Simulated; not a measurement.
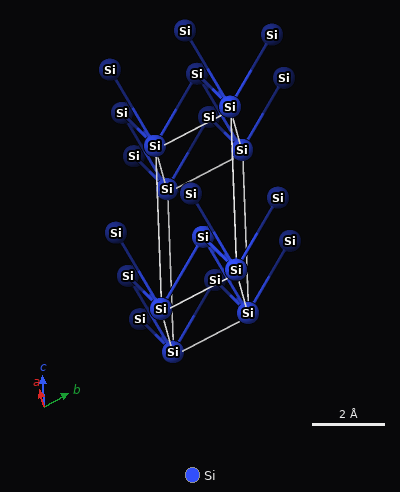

The input geometry (ball-and-stick view of the cell of the calculation, seen at an oblique angle; neighbours outside the cell are drawn fainter).

Single-point calculation, with input and output: Si

System: Si (R-3m, 2 atoms in the cell).
Method: DFT PBE+D3(BJ), scalar-relativistic, plane waves, PAW, no spin polarisation.

The structure derives from a Materials Project entry. It belongs to a series of runs on one base structure; here: mode 6 (312.2 1/cm) frozen in, largest displacement -0.120 A. Figures and captions count atoms from 1; the log counts them from 0 in places.

Input file
```yaml
crystal:
  lattice:
    - [0.0, -1.9005204428, -1.9005204428]
    - [-1.9005204428, 0.0, -1.9005204428]
    - [1.9005204428, 1.9005204428, -3.8010408856]
  atoms:
    - { symbol: Si, position: [0.5091238803, 0.5091238803, 0.4726593206] }
    - { symbol: Si, position: [-0.0091238803, -0.0091238803, 0.0273406794] }
basis:
  ecutwfc: 420
kpoints:
  mp_grid: { grid: [24, 24, 26] }
hamiltonian:
  xc: pbe
  dispersion: d3bj
scf:
  occupations: { method: gaussian, width: 0.15 }
output:
  forces: true
  stress: true
  eigenvalues: true
  write_density: true
  write_potential: true
  elf: true
  volumetric_format: npy
```

Command:
```bash
dft run input.yaml --threads 2 --pin off --max-ram 5120MiB --backend cpu --events-out ev --progress --plain --runs-dir out
```

What the program printed
```
Engine: dft, x86_64-unknown-linux-gnu
Pseudopotentials: kind: paw
Pseudopotential: Si, paw, valence charge 4, recommended cutoff 420 eV (normal), Si.paw
Functional definition: PBE
  parameter kappa = 0.804
  parameter beta = 0.06672455060314922
  exchange = pbe_x(kappa = kappa, mu = beta*pi^2/3)
  correlation = pbe_c(beta = beta)
Crystal: 2 atoms, lattice volume = 27.459 Å³
Basis set: ecut = 420 eV, 549 PW (Γ), exchange–correlation on 36×36×64 points (8 copies of the dense FFT grid, shifted against one another)
Bands: 8, of which v1, the nominal top of the filled ones, is band 4 counted from 1 (3 counted from 0)
Symmetry: 4 space group operations
Space group: C2/m (ITA 12), of the structure as read, at distance tolerance 3.0e-5 Å
k-points: 3914 of 14976
Non-local potential: Si, projectors of the file, l = 0: 2, l = 1: 2, l = 2: 2
PAW form: soft (Blöchl's): semilocal exchange-correlation on the pseudo side does not see the compensation charge
PAW one-centre angular grid: Si, 110 points (default); XC on 64 Gauss nodes
Initial density: superposition of atomic densities (neutral atoms: chi_scale 0, normalization atom), corrected by the library's trained network
Initial wavefunctions: pseudopotential atomic-orbital guess
Functional: x = pbe(κ = 0.804, μ = 0.2195149727645171), c = pbe(β = 0.06672455060314922)
SCF iter   1: F=—  HF=-1271.287663 eV  |F-HF|=—  |Δ(HF+E_count)|=         —  Δρ=2.61e-3  dr2=1.36e-3  ethr=1.77e-3  ⟨swp⟩=5.1  Hψ=232902  notcnv=0
preconditioner: auto → none  [metal: Δε(μ)=0.000 eV  Ē_g=10.452 eV  σ=0.150 eV  W_gap=0.00  n_scr=2 (ndim 8)  ℏωp=20.0 eV  f_vac=0.000  D(μ)=0.79/eV (n_scr^D=2)  sad-step TF]
SCF iter   2: F=—  HF=-1271.287821 eV  |F-HF|=—  |Δ(HF+E_count)|=   1.59e-4  Δρ=1.60e-3  dr2=5.24e-4  ethr=1.71e-5  ⟨swp⟩=1.4  Hψ=65529  notcnv=0
SCF iter   3: F=—  HF=-1271.287841 eV  |F-HF|=—  |Δ(HF+E_count)|=   1.95e-5  Δρ=6.30e-5  dr2=2.65e-7  ethr=6.55e-6  ⟨swp⟩=2.0  Hψ=43943  notcnv=0
SCF iter   4: F=—  HF=-1271.287839 eV  |F-HF|=—  |Δ(HF+E_count)|=   2.23e-6  Δρ=1.24e-5  dr2=1.08e-7  ethr=3.31e-9  ⟨swp⟩=2.2  Hψ=46198  notcnv=0
iter 5 did not close the SCF: its close was put off for the readings that it lacked (scf_convergence_deferred on its scf_iter line)
SCF iter   5: F=-1271.287839 eV  HF=-1271.287839 eV  |F-HF|=7.54e-8  |Δ(HF+E_count)|=  2.97e-10  Δρ=9.76e-6  dr2=8.97e-8  ethr=1.35e-9  ⟨swp⟩=2.0  Hψ=40514  notcnv=0
SCF iter   6: F=-1271.287839 eV  HF=-1271.287839 eV  |F-HF|=1.31e-8  |Δ(HF+E_count)|=   2.07e-8  Δρ=4.12e-6  dr2=1.56e-8  ethr=1.12e-9  ⟨swp⟩=6.8  Hψ=168562  notcnv=0
SCF 1 converged in 6 iterations: F = -1271.287839 eV  dr2 = 1.56e-8
  greatest PAW one-centre occupation: 0.676 electrons in one spin orbital (limit 2), on the Si atom at site 1 (counted from 0), in its partial waves of l = 0
SCF converged after 6 iterations
Free energy (F): -1271.287839 eV
Harris-Foulkes:  -1271.287839 eV  (|F-HF|=1.31e-8)
Internal energy: -1271.278913 eV  (E = F + TS)
E sigma→0 (E₀):  -1271.283376 eV
Entropy (-TS):   -0.008926 eV (-4.463 meV/atom)
Fermi energy:    11.441895 eV
--- Per-component energies (eV) ---
  E_band       = 43.881485
  E_kinetic    = 85.156905
  E_local      = 3.637594  (includes V_loc(G=0)·N_el)
  E_nonlocal   = 51.130805
  E_hartree    = 2.604115
  E_xc         = -113.296015
  E_vxc        = -97.321249  (∫ρ·V_xc dr)
  E_paw        = -1024.454075  (= ΣΔE_a)
  E_vpaw       = -3.930499  (= ΣTr[D̂ρ^β])
  E_aug_tail   = 0.000015  (compensation charges beyond the density's cutoff)
  E_ewald      = -275.154096
  E_disp       = -0.904161  (pairwise vdW)
  E_smearing   = -0.008926  (= −TS)
  E_closure    = 0.000000  (closes the sum)
  Σ components = -1271.287839   (vs F -1271.287839, Δ=0.00e0)
--- Forces (eV/Å), atoms counted from 1 ---
  atom   1  Si     0.76797300     0.76797300    -0.76819527
  atom   2  Si    -0.76797300    -0.76797300     0.76819527
  max |Σ_I F_I| component: 0.00e0 eV/Å
--- Stress (GPa, compression-positive) ---
        3.276641       0.604535      -0.601228
        0.604535       3.276641      -0.601228
       -0.601228      -0.601228       3.246224
  P = ⅓ Tr σ = 3.2665 GPa (32.665 kbar)
--- Band table (eV; the first three rows and the last of 3914) ---
  k-point 0: bands = ["-3.7059", "3.6957", "4.3312", "20.0599", "20.0601", "21.8874", "21.8877", "23.1634"]
  k-point 1: bands = ["-3.6960", "3.3884", "4.6594", "20.0562", "20.0565", "21.8811", "21.8814", "22.6900"]
  k-point 2: bands = ["-3.6665", "2.9102", "5.2004", "20.0459", "20.0462", "21.8579", "21.8582", "21.9701"]
  k-point 3913: bands = ["2.8657", "3.2390", "7.9904", "8.5183", "12.6349", "13.3297", "15.3690", "17.3722"]
```

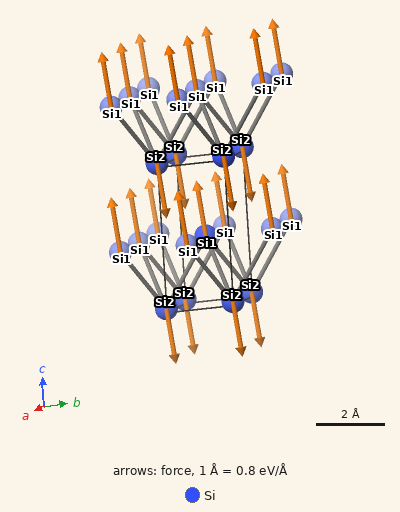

Forces on the atoms as orange arrows (ball-and-stick view of the cell of the calculation, seen slightly off an axis; neighbours outside the cell are drawn fainter; atoms are numbered from 1 in the order of the input). The largest act on Si1, Si2 (1.33 eV/Å). The geometry is not a stationary point of this energy.

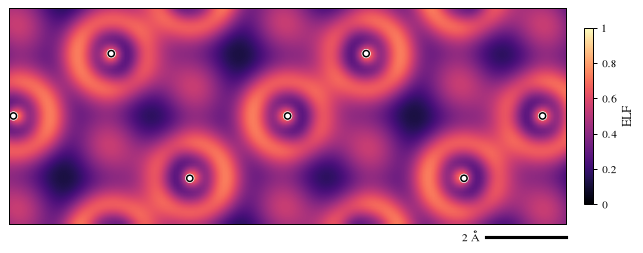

ELF on the (110) plane of the conventional cell. Circles mark the nuclei in the plane (Si). Atoms in the plane: Si. Si–Si (2.50 Å): the ELF peaks at about 0.70 between the atoms. The fields are those of the smooth PAW valence density.

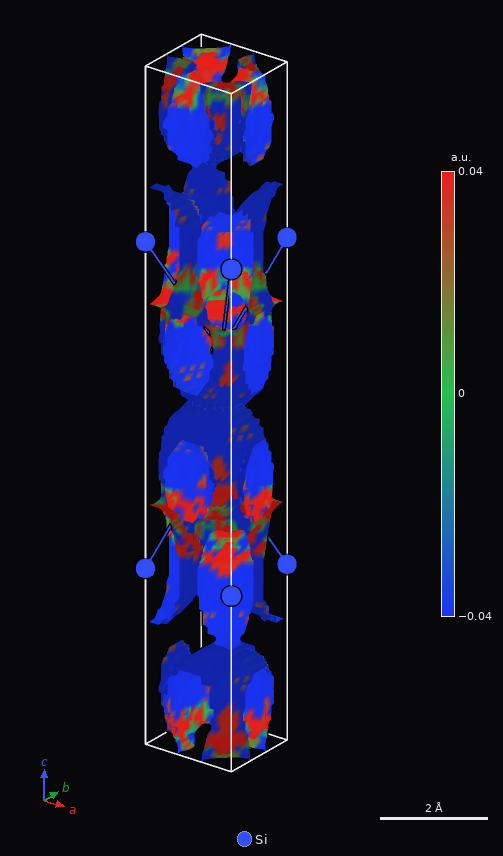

Non-covalent interaction (NCI) plot: the surface where the reduced density gradient is 0.5, for densities under 0.05 a.u., coloured by sign(λ₂)ρ; seen slightly off an axis. The outline is the cell set on symmetry axes. Extended surface: van der Waals contact with attractive (blue) spots.

Key numbers

- outcome: converged
- space group (tolerance 0.01 Å): R-3m (166)
- electrons treated: 8
- free energy: −1271.2878 eV
- Fermi energy: 11.442 eV
- gap on the k-point mesh: none (metallic)
- pressure: 3.27 GPa
- largest force (length of the vector): 1.330 eV/Å
- hardware: 2 threads of Intel Xeon @ 2.70GHz, 189 GiB of memory available, shared host
- wall time: 31 s (CPU time 59 s)
- peak memory: 1.2 GiB
